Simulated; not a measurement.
Single-point calculation of GdCoC (part 2 of 2)

The same run, continued: GdCoC (P4₂/mmc, 24 atoms in the cell); DFT PBEsol, scalar-relativistic, plane waves, PAW, spin-polarised; cutoff 420 eV, 3×3×3 k-mesh, Gaussian smearing of 0.05 eV, collinear spins. The structure derives from a Materials Project entry. It belongs to a series of runs on one base structure; here: the perfect crystal in a cell of 24 atoms.

Geometry of the input (Å; fractional positions):
```
7.1693  0.0000  0.0000
0.0000  7.1693  0.0000
-3.5846  -3.5846  6.9759
Gd 0.3750  0.3750  0.7500
Gd 0.3750  0.8750  0.7500
Gd 0.8750  0.3750  0.7500
Gd 0.8750  0.8750  0.7500
Gd 0.1250  0.1250  0.2500
Gd 0.1250  0.6250  0.2500
Gd 0.6250  0.1250  0.2500
Gd 0.6250  0.6250  0.2500
Co 0.7500  0.7500  0.0000
Co 0.7500  0.2500  0.0000
Co 0.2500  0.7500  0.0000
Co 0.2500  0.2500  0.0000
Co 0.5000  0.5000  0.5000
Co 0.5000  -0.0000  0.5000
Co -0.0000  0.5000  0.5000
Co -0.0000  -0.0000  0.5000
C  0.5000  0.2500  0.5000
C  0.5000  0.7500  0.5000
C  -0.0000  0.2500  0.5000
C  -0.0000  0.7500  0.5000
C  0.0000  0.7500  0.0000
C  0.0000  0.2500  0.0000
C  0.5000  0.7500  0.0000
C  0.5000  0.2500  0.0000
```

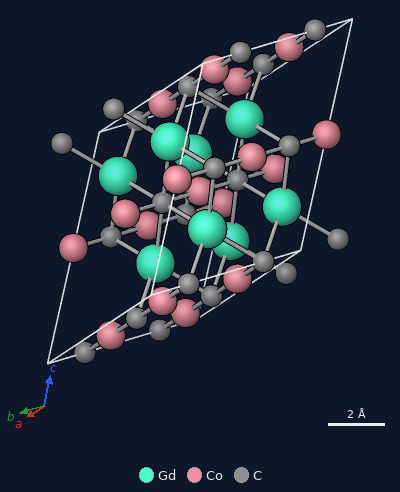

Fig. 1: The input geometry (ball-and-stick view of the cell of the calculation, seen at an oblique angle; bonded neighbours outside the cell are drawn too). An atom can appear more than once, as a periodic image.

Output, continued
```
  k-point 1 ↑: bands = ["-79.8186", "-79.8186", "-79.8185", "-79.8185", "-79.8185", "-79.8184", "-79.8184", "-79.8184", "-43.8334", "-43.8334", "-43.8332", "-43.8332", "-43.8326", "-43.8326", "-43.8324", "-43.8324", "-42.9793", "-42.9793", "-42.9790", "-42.9784", "-42.9776", "-42.9770", "-42.9768", "-42.9768", "-42.9268", "-42.9268", "-42.9263", "-42.9263", "-42.9248", "-42.9248", "-42.9244", "-42.9244", "-29.6132", "-29.5949", "-29.5944", "-29.5944", "-29.5643", "-29.5643", "-29.5642", "-29.5468",
      "-7.4440", "-7.4440", "-7.4154", "-7.4154", "-7.4151", "-7.3500", "-7.3500", "-7.3182", "-7.3182", "-7.2829", "-7.2829", "-7.2257", "-7.0694", "-6.9284", "-6.9218", "-6.9218", "-6.8953", "-6.8953", "-6.8812", "-6.8812", "-6.8754", "-6.8754", "-6.8277", "-6.8277", "3.3966", "3.8930", "3.8930", "3.9801", "4.9655", "4.9655", "5.2206", "5.2206", "8.8771", "8.9295", "8.9295", "9.1018", "9.9290", "9.9705", "9.9705", "10.1440",
      "10.3983", "10.3983", "10.4898", "10.6261", "10.6261", "10.6849", "10.7007", "10.7007", "10.7141", "10.7585", "10.7585", "10.7661", "10.7661", "10.7949", "10.7949", "10.8014", "10.8014", "10.8125", "10.8125", "10.8144", "10.8144", "10.8184", "10.8234", "10.8234", "10.8298", "10.8409", "10.8409", "10.8462", "10.8462", "10.8489", "10.8496", "10.8496", "10.8735", "10.8735", "10.8735", "10.8758", "10.8758", "10.8828", "10.8828", "10.8835",
      "10.8846", "10.8949", "10.8949", "10.9007", "10.9007", "10.9028", "10.9118", "10.9118", "10.9154", "10.9154", "10.9168", "10.9168", "10.9432", "10.9642", "10.9741", "11.0027", "11.0027", "11.0146", "11.0146", "11.0560", "11.3196", "11.3196", "11.4428", "11.4428", "12.0319", "12.0319", "12.0673", "12.3822", "12.3822", "12.5501", "12.5501", "12.6868", "12.6932", "12.7842", "12.7863", "12.7863", "12.9307", "12.9307", "13.0707", "13.0707",
      "13.0919", "13.0997", "13.0997", "13.1046", "13.1541", "13.1541", "13.2241", "13.4242", "13.4242", "13.4687", "13.4687", "13.4820", "13.4820", "13.8352", "13.8352", "13.8728", "13.8728", "13.9348", "14.0296", "14.0296", "14.2345", "14.2345", "14.2919", "14.3202", "14.4375", "14.4375", "14.8137", "14.8137", "15.5151", "15.6295", "15.6957", "15.6957", "15.8044", "16.2066", "16.2125", "16.2125", "16.4074", "16.4074", "16.5495", "16.5495",
      "16.7187", "17.5807", "17.6732", "17.9190", "17.9190", "18.8876", "18.8876", "18.9912", "18.9912", "19.1476", "19.2914", "19.2914", "19.4126", "19.4859", "19.4859", "19.6012", "19.6012", "19.8090", "19.8666", "20.0047", "20.0047", "20.4808", "20.4913", "20.8429", "21.0716"]
  k-point 2 ↑: bands = ["-79.8186", "-79.8186", "-79.8185", "-79.8185", "-79.8185", "-79.8185", "-79.8184", "-79.8184", "-43.8333", "-43.8332", "-43.8332", "-43.8330", "-43.8328", "-43.8326", "-43.8326", "-43.8325", "-42.9795", "-42.9790", "-42.9788", "-42.9787", "-42.9774", "-42.9772", "-42.9770", "-42.9766", "-42.9267", "-42.9265", "-42.9263", "-42.9259", "-42.9253", "-42.9249", "-42.9247", "-42.9245", "-29.6135", "-29.5943", "-29.5822", "-29.5821", "-29.5768", "-29.5765", "-29.5647", "-29.5464",
      "-7.5067", "-7.4053", "-7.3848", "-7.3569", "-7.3498", "-7.3254", "-7.2903", "-7.2889", "-7.2803", "-7.2469", "-7.2293", "-7.1621", "-7.0668", "-7.0115", "-7.0082", "-6.9884", "-6.9801", "-6.9477", "-6.9242", "-6.9162", "-6.8928", "-6.8588", "-6.8504", "-6.8291", "3.4135", "3.8484", "4.1484", "4.2671", "4.5874", "4.7629", "5.0895", "5.1736", "8.9300", "8.9361", "9.7611", "9.7759", "9.8557", "9.9538", "10.0131", "10.1291",
      "10.3364", "10.4927", "10.4928", "10.5884", "10.6408", "10.6872", "10.7085", "10.7160", "10.7543", "10.7615", "10.7674", "10.7749", "10.7837", "10.7969", "10.7998", "10.8030", "10.8069", "10.8082", "10.8106", "10.8133", "10.8138", "10.8271", "10.8276", "10.8323", "10.8331", "10.8344", "10.8428", "10.8447", "10.8487", "10.8521", "10.8568", "10.8630", "10.8646", "10.8670", "10.8683", "10.8716", "10.8737", "10.8785", "10.8800", "10.8807",
      "10.8814", "10.8857", "10.8862", "10.8878", "10.8879", "10.8899", "10.8926", "10.9110", "10.9116", "10.9179", "10.9221", "10.9317", "10.9994", "11.0055", "11.0343", "11.0587", "11.1382", "11.1505", "11.1783", "11.2662", "11.3055", "11.4042", "11.5159", "11.5917", "11.6120", "11.6893", "11.8530", "11.9215", "12.0461", "12.0947", "12.1903", "12.2970", "12.3689", "12.4360", "12.5771", "12.9001", "12.9237", "12.9488", "13.0007", "13.0035",
      "13.0493", "13.1638", "13.1690", "13.1737", "13.2612", "13.3642", "13.3749", "13.3755", "13.4302", "13.4323", "13.4664", "13.5634", "13.7159", "13.7807", "13.7951", "13.8409", "13.8942", "13.9618", "13.9822", "14.0295", "14.2455", "14.2798", "14.2984", "14.3203", "14.3483", "14.7074", "14.7125", "15.2808", "15.5052", "15.6233", "15.6980", "15.8008", "16.0327", "16.0984", "16.1313", "16.2310", "16.3078", "16.3478", "16.5243", "16.5654",
      "16.6547", "17.4414", "17.4643", "17.5133", "18.2102", "18.2179", "18.2616", "18.7372", "18.8816", "18.9976", "19.2814", "19.4733", "19.5197", "19.5237", "19.6147", "19.7166", "19.7761", "20.0111", "20.2624", "20.4384", "20.4989", "20.5692", "20.5851", "20.6108", "20.6480"]
  k-point 5 ↓: bands = ["-79.9730", "-79.9730", "-79.9729", "-79.9729", "-79.9729", "-79.9729", "-79.9729", "-79.9728", "-43.9604", "-43.9604", "-43.9603", "-43.9603", "-43.9600", "-43.9600", "-43.9599", "-43.9599", "-43.1506", "-43.1503", "-43.1491", "-43.1491", "-43.1490", "-43.1490", "-43.1477", "-43.1475", "-43.0827", "-43.0827", "-43.0825", "-43.0825", "-43.0817", "-43.0817", "-43.0815", "-43.0815", "-26.5877", "-26.5553", "-26.5485", "-26.5485", "-26.5484", "-26.5484", "-26.5410", "-26.5100",
      "-5.5004", "-5.3530", "-5.1863", "-5.1863", "-5.1792", "-5.1344", "-5.0910", "-5.0910", "-5.0459", "-5.0459", "-5.0104", "-5.0053", "-4.9896", "-4.9896", "-4.9029", "-4.8653", "-4.8016", "-4.8016", "-4.7675", "-4.7675", "-4.7616", "-4.7608", "-4.6230", "-4.5525", "3.6921", "4.2523", "4.2523", "4.5678", "4.7415", "4.8089", "4.8089", "4.9494", "9.6730", "9.8876", "9.8876", "10.0659", "10.2144", "10.4727", "10.4727", "10.7445",
      "10.9050", "10.9256", "10.9585", "10.9585", "11.1797", "11.3873", "11.5468", "11.5468", "11.5978", "11.6049", "11.6780", "11.6780", "11.7718", "11.8218", "11.8218", "12.0895", "12.1038", "12.1250", "12.3000", "12.3000", "12.6946", "12.7531", "12.7531", "12.9240", "13.0705", "13.0705", "13.1781", "13.1781", "13.2569", "13.3101", "13.3308", "13.3948", "13.3974", "13.3974", "13.5236", "13.5516", "13.5516", "13.5535", "13.6819", "13.9054",
      "13.9595", "14.0446", "14.0638", "14.0638", "14.0859", "14.0859", "14.0980", "14.2372", "14.4249", "14.4789", "15.0329", "15.0329", "15.1553", "15.1553", "15.1750", "15.4028", "15.7379", "15.7549", "15.7549", "15.7628", "15.7763", "15.8218", "15.8734", "15.8761", "15.8761", "15.8997", "15.9040", "15.9168", "15.9252", "15.9252", "15.9313", "15.9313", "15.9463", "15.9593", "15.9593", "15.9653", "15.9700", "15.9700", "15.9820", "15.9820",
      "15.9865", "15.9990", "16.0008", "16.0054", "16.0054", "16.0160", "16.0206", "16.0396", "16.0584", "16.0591", "16.0591", "16.0592", "16.0592", "16.0752", "16.0757", "16.0947", "16.0959", "16.0959", "16.0991", "16.1024", "16.1026", "16.1026", "16.1101", "16.1334", "16.2214", "16.2439", "16.3042", "16.3042", "16.3205", "16.3851", "16.3851", "16.5569", "16.7867", "16.9442", "16.9493", "17.1059", "17.1059", "17.2317", "17.2317", "17.2453",
      "17.5551", "18.0685", "18.0685", "18.0878", "18.0878", "18.1883", "18.2014", "19.2217", "19.8173", "19.8258", "19.8850", "19.9349", "19.9349", "20.1659", "20.1659", "20.3434", "20.4967", "20.9318", "21.2991", "21.2991", "21.3952", "21.4106", "21.4307", "21.4307", "21.7532"]
--- Löwdin populations: 24 sites ---
  site symbol       q [e]    m [muB]
     0     Gd     17.6931     7.0693
     1     Gd     17.6931     7.0693
     2     Gd     17.6931     7.0693
     3     Gd     17.6931     7.0693
     4     Gd     17.6931     7.0693
     5     Gd     17.6931     7.0693
     6     Gd     17.6931     7.0693
     7     Gd     17.6931     7.0693
     8     Co     16.4500    -0.1457
     9     Co     16.4500    -0.1457
    10     Co     16.4500    -0.1457
    11     Co     16.4500    -0.1457
    12     Co     16.4500    -0.1457
    13     Co     16.4500    -0.1457
    14     Co     16.4500    -0.1457
    15     Co     16.4500    -0.1457
    16      C      4.7179    -0.0366
    17      C      4.7179    -0.0366
    18      C      4.7179    -0.0366
    19      C      4.7179    -0.0366
    20      C      4.7179    -0.0366
    21      C      4.7179    -0.0366
    22      C      4.7179    -0.0366
    23      C      4.7179    -0.0366
  spilling = 0.003565 (of n_electrons = 312.000000)
```

File populations.tsv
```
# site	symbol	l	j	q_up	q_dn
# orbitals = lowdin
# n_electrons = 312.000000
# spilling = 0.003565
# projection_atom_Gd: [Kr 4d10] 4f7 5s2 5p6 5d1 6s2
0	Gd	0_5S	-	0.977501	0.979809
0	Gd	0_6S	-	0.253648	0.232834
0	Gd	1_5P	-	2.983257	2.974063
0	Gd	2_5D	-	1.180519	0.996555
0	Gd	3_4F	-	6.986252	0.128614
1	Gd	0_5S	-	0.977501	0.979809
1	Gd	0_6S	-	0.253648	0.232834
1	Gd	1_5P	-	2.983257	2.974063
1	Gd	2_5D	-	1.180519	0.996555
1	Gd	3_4F	-	6.986252	0.128614
2	Gd	0_5S	-	0.977501	0.979809
2	Gd	0_6S	-	0.253648	0.232834
2	Gd	1_5P	-	2.983257	2.974063
2	Gd	2_5D	-	1.180519	0.996555
2	Gd	3_4F	-	6.986252	0.128614
3	Gd	0_5S	-	0.977501	0.979809
3	Gd	0_6S	-	0.253648	0.232834
3	Gd	1_5P	-	2.983257	2.974063
3	Gd	2_5D	-	1.180519	0.996555
3	Gd	3_4F	-	6.986252	0.128614
4	Gd	0_5S	-	0.977501	0.979809
4	Gd	0_6S	-	0.253648	0.232834
4	Gd	1_5P	-	2.983257	2.974063
4	Gd	2_5D	-	1.180519	0.996555
4	Gd	3_4F	-	6.986252	0.128614
5	Gd	0_5S	-	0.977501	0.979809
5	Gd	0_6S	-	0.253648	0.232834
5	Gd	1_5P	-	2.983257	2.974063
5	Gd	2_5D	-	1.180519	0.996555
5	Gd	3_4F	-	6.986252	0.128614
6	Gd	0_5S	-	0.977501	0.979809
6	Gd	0_6S	-	0.253648	0.232834
6	Gd	1_5P	-	2.983257	2.974063
6	Gd	2_5D	-	1.180519	0.996555
6	Gd	3_4F	-	6.986252	0.128614
7	Gd	0_5S	-	0.977501	0.979809
7	Gd	0_6S	-	0.253648	0.232834
7	Gd	1_5P	-	2.983257	2.974063
7	Gd	2_5D	-	1.180519	0.996555
7	Gd	3_4F	-	6.986252	0.128614
8	Co	0_3S	-	0.985148	0.984870
8	Co	0_4S	-	0.311618	0.322127
8	Co	1_3P	-	2.996070	2.995688
8	Co	2_3D	-	3.859347	3.995163
9	Co	0_3S	-	0.985148	0.984870
9	Co	0_4S	-	0.311618	0.322127
9	Co	1_3P	-	2.996070	2.995688
9	Co	2_3D	-	3.859347	3.995163
10	Co	0_3S	-	0.985148	0.984870
10	Co	0_4S	-	0.311618	0.322127
10	Co	1_3P	-	2.996070	2.995688
10	Co	2_3D	-	3.859347	3.995163
11	Co	0_3S	-	0.985148	0.984870
11	Co	0_4S	-	0.311618	0.322127
11	Co	1_3P	-	2.996070	2.995688
11	Co	2_3D	-	3.859347	3.995163
12	Co	0_3S	-	0.985148	0.984870
12	Co	0_4S	-	0.311618	0.322127
12	Co	1_3P	-	2.996070	2.995688
12	Co	2_3D	-	3.859347	3.995163
13	Co	0_3S	-	0.985148	0.984870
13	Co	0_4S	-	0.311618	0.322127
13	Co	1_3P	-	2.996070	2.995688
13	Co	2_3D	-	3.859347	3.995163
14	Co	0_3S	-	0.985148	0.984870
14	Co	0_4S	-	0.311618	0.322127
14	Co	1_3P	-	2.996070	2.995688
14	Co	2_3D	-	3.859347	3.995163
15	Co	0_3S	-	0.985148	0.984870
15	Co	0_4S	-	0.311618	0.322127
15	Co	1_3P	-	2.996070	2.995688
15	Co	2_3D	-	3.859347	3.995163
16	C	0_2S	-	0.671071	0.676651
16	C	1_2P	-	1.669572	1.700592
17	C	0_2S	-	0.671071	0.676651
17	C	1_2P	-	1.669572	1.700592
18	C	0_2S	-	0.671071	0.676651
18	C	1_2P	-	1.669572	1.700592
19	C	0_2S	-	0.671071	0.676651
19	C	1_2P	-	1.669572	1.700592
20	C	0_2S	-	0.671071	0.676651
20	C	1_2P	-	1.669572	1.700592
21	C	0_2S	-	0.671071	0.676651
21	C	1_2P	-	1.669572	1.700592
22	C	0_2S	-	0.671071	0.676651
22	C	1_2P	-	1.669572	1.700592
23	C	0_2S	-	0.671071	0.676651
23	C	1_2P	-	1.669572	1.700592
```

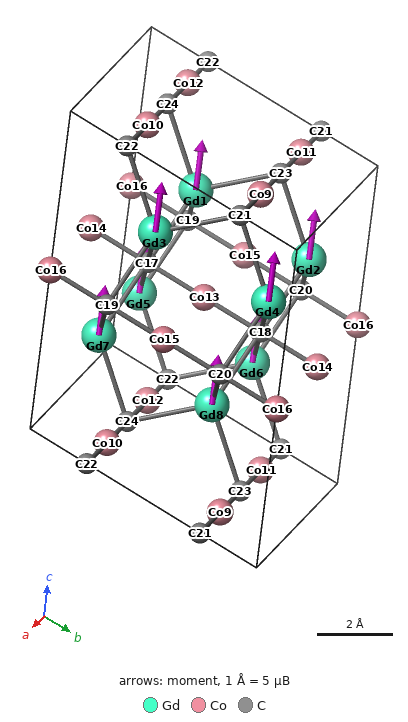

Fig. 2: Magnetic moments of the sites as pink arrows (ball-and-stick view of the cell of the calculation, seen slightly off an axis; atoms are numbered from 1 in the order of the input); small moments hardly show. The run is collinear, so the axis drawn is arbitrary. Site moments: all 8 Gd atoms (6.85 μB); all 8 Co atoms (−0.12 μB). They are counted near the atoms and needn't add up to the moment of the cell.

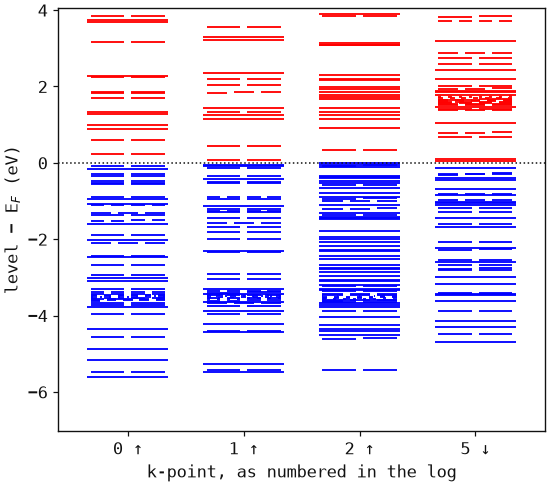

Fig. 3: Kohn–Sham levels near the Fermi level (dotted) at the few k-points that the log prints; levels within 0.02 eV of each other stand side by side. The system is metallic on the full mesh.

Summary

| quantity | value |
| --- | --- |
| outcome | converged |
| space group (tolerance 0.01 Å) | P4₂/mmc (131) |
| electrons treated | 312 |
| free energy | −116548.6793 eV |
| Fermi energy | 14.365 eV |
| gap on the k-point mesh | none (metallic) |
| net moment of the cell | 55.11 μB |
| integrated absolute moment | 57.86 μB |
| pressure | −0.17 GPa |
| largest force (length of the vector) | under 0.001 eV/Å |
| wall time | 20 s (CPU time 2.5 min) |
| peak memory | 2.9 GiB |

The electronic state found may not be the lowest one.

Hardware: 8 threads of Arm Neoverse V2. The host was shared, and the program was a development build.
